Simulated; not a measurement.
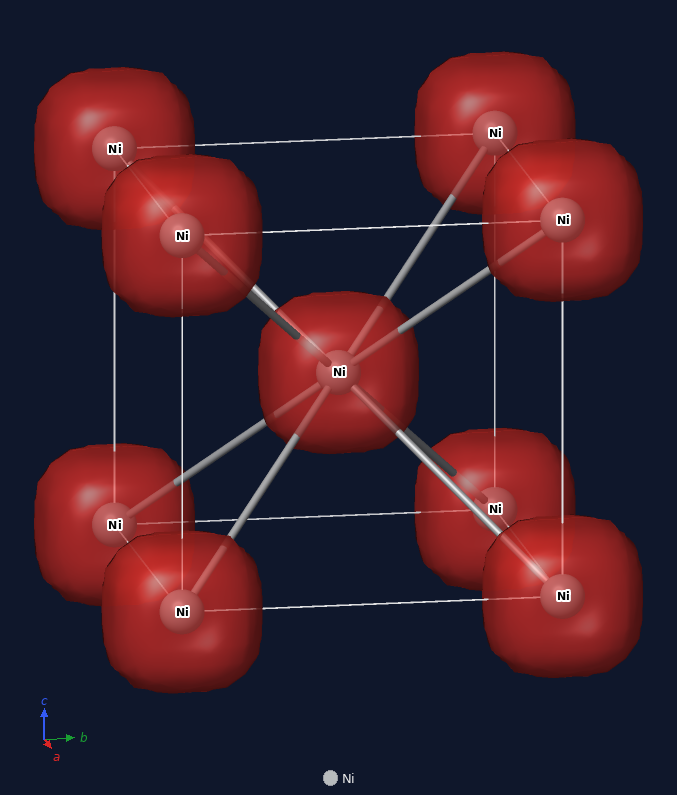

The picture shows: Ni. Isosurface of the spin density (up minus down) at +0.15 e/Å³ (red), seen slightly off an axis. Sticks mark near contacts.

Space group Im-3m; a structure from a database of computed crystals, not necessarily the ambient phase; spin-polarised.

Method: Kohn-Sham DFT of a periodic cell, RPBE with D4, built-in PAW.

Core electrons are frozen (PAW), and the valence fields are smoothed inside the atomic spheres.

Describe the spin distribution.

The spin density sits on Ni: +0.6 μB (×2) in one cell of 2 atoms: parallel moments, as they must be, since the calculation's own cell holds one magnetic site. The cell of the calculation (1 atoms) carries 0.6 μB of net spin moment.

Cost: the RPBE+D4 cell relaxation behind this needed 11 s on 2 threads of Arm Neoverse N1, with a peak memory of 0.28 GiB. The host was shared, so the time is rough. The program was a development build.
